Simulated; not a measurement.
Here is a crystal structure:

```
Ga P
1.0
     3.89267    0.00000    0.00000
     0.00000   23.35605    0.00000
     0.00000    0.00000    5.50507
Ga P
12 12
Direct
  0.00000 0.12500 0.00000
  0.50000 0.20833 0.50000
  0.00000 0.29167 0.00000
  0.50000 0.37500 0.50000
  0.00000 0.45833 0.00000
  0.50000 0.04167 0.50000
  0.50000 0.62500 0.00000
  0.00000 0.70833 0.50000
  0.50000 0.79167 0.00000
  0.00000 0.87500 0.50000
  0.50000 0.95833 0.00000
  0.00000 0.54167 0.50000
  0.00000 0.20833 0.25000
  0.50000 0.29167 0.75000
  0.00000 0.37500 0.25000
  0.50000 0.45833 0.75000
  0.00000 0.04167 0.25000
  0.50000 0.12500 0.75000
  0.50000 0.70833 0.25000
  0.00000 0.79167 0.75000
  0.50000 0.87500 0.25000
  0.00000 0.95833 0.75000
  0.50000 0.54167 0.25000
  0.00000 0.62500 0.75000
```

**Describe what this structure looks like.**

Chemical formula GaP. The atoms follow space group Cmc2_1 (No. 36); the Bravais lattice is base-centred orthorhombic. In the cell are 12 Ga, 12 P, which makes 12 formula units. Ga takes three kinds of site: 4a with four P in a tetrahedral arrangement at 2.38 Å; 4a with four P in a tetrahedral arrangement at 2.38 Å; 4a with three P in a trigonal pyramidal arrangement at 2.38 Å. P takes three kinds of site: 4a with four Ga in a tetrahedral arrangement at 2.38 Å; 4a with four Ga in a tetrahedral arrangement at 2.38 Å; 4a with three Ga in a trigonal pyramidal arrangement at 2.38 Å. The contacts within bonding distance build GaP layers parallel to (010).

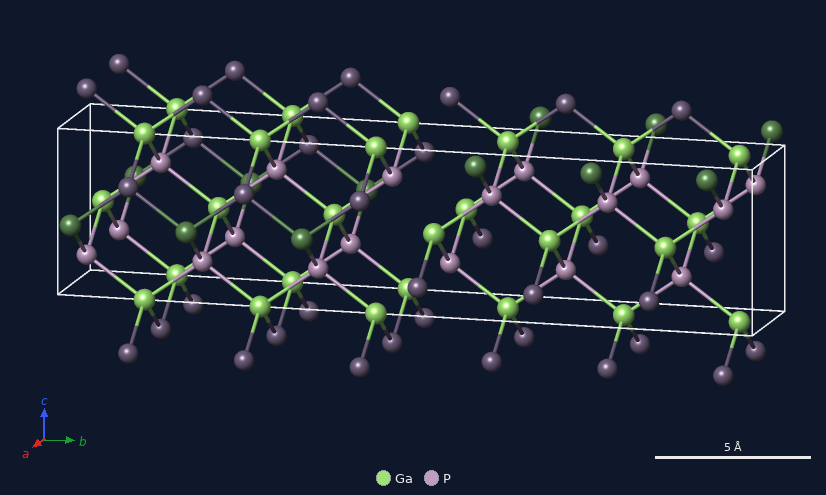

A ball-and-stick picture of a crystal structure, seen slightly off an axis. The parallelepiped is the conventional unit cell. Bonded neighbours in the next cells are drawn too, in fainter colours.

The model was built from a structure as deposited in the Crystallography Open Database. The cell was then strained or its atoms displaced on purpose. It went into a calculation with the program.

Time and hardware: the PBE single point behind this (12 atoms in its input) took 29 s of wall time on 2 threads of Intel Xeon Platinum 8259CL (Skylake/Cascade Lake), with a peak memory of 0.78 GiB. Launch command: `dft run input.yaml --threads 2 --pin off --max-ram 5120MiB --backend cpu --events-out ev --progress --plain --runs-dir out`. The host was shared, so the time is rough. The program was a development build.
